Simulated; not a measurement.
```
CELL_PARAMETERS angstrom
3.93925 0.00000 0.00000
0.00000 3.93925 0.00000
0.00000 0.00000 9.39544
ATOMIC_POSITIONS crystal
Gd 0.00000 0.00000 0.00000
Bi 0.50000 0.50000 0.73148
Bi 0.50000 0.50000 0.26852
Br 0.00000 0.00000 0.50000
O 0.50000 0.00000 0.84918
O 0.00000 0.50000 0.84918
O 0.50000 0.00000 0.15082
O 0.00000 0.50000 0.15082
```

Space group P4/mmm; spin-polarised.

Computed with DFT PBE, scalar-relativistic, plane waves, PAW.

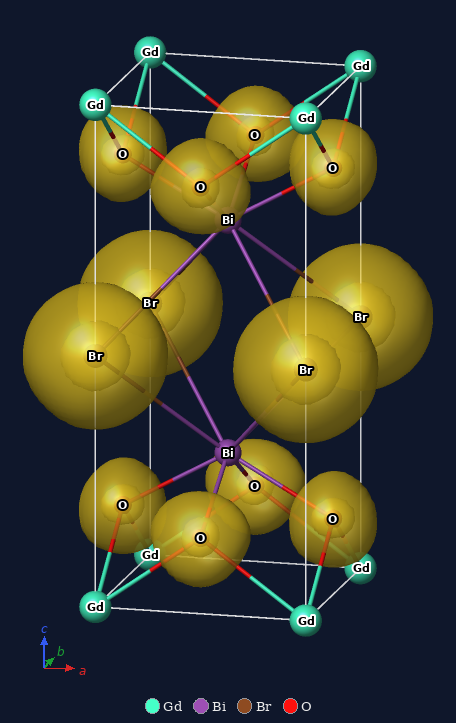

GdBi2BrO4. Isosurface of the electron localisation function at 0.7 (yellow), seen slightly off an axis. Core shells and regions of very low density are left out. Sticks mark near contacts.

In a PAW calculation such maps are meaningful between the atoms, not at the nuclei.

### Identify the bonds, lone pairs and shells in this picture.

The surface consists of one region wrapped around Br (its valence shell) and four regions wrapped around O (the valence shell of each), counted in one cell of 8 atoms. Any copies at cell faces, edges or corners count once. Along the contacts the grid gives the following. Bi–O (2.26 Å): the ELF peaks at about 0.80 in the valence shell of O, 0.6 Å from its nucleus, and drops to about 0.25 between the two atoms; no shared electron pair shows on this line. Gd–O (2.43 Å): the ELF peaks at about 0.85 in the valence shell of O, 0.6 Å from its nucleus, and drops to about 0.10 between the two atoms (no shared electron pair shows on this line).

### How are the moments arranged in this solution?

Parallel moments, as they must be, since the calculation's own cell holds one magnetic site; site moments Gd: +6.8 μB in one cell of 8 atoms.

### Does the calculation give a band gap?

It is gapped, with a Kohn–Sham gap of 1.1 eV at the computed k-points (the band edges may lie off the mesh, which would make the gap smaller).

Timing: the PBE cell relaxation behind this (8 atoms in its input) took 40 s on 8 threads of Arm Neoverse V2, with a peak memory of 0.91 GiB. Command: `dft run input.yaml --threads 8 --pin off --max-ram 14336MiB --backend cpu --events-out ev --progress --plain --runs-dir out`. The host was shared with other jobs. The program was a development build.
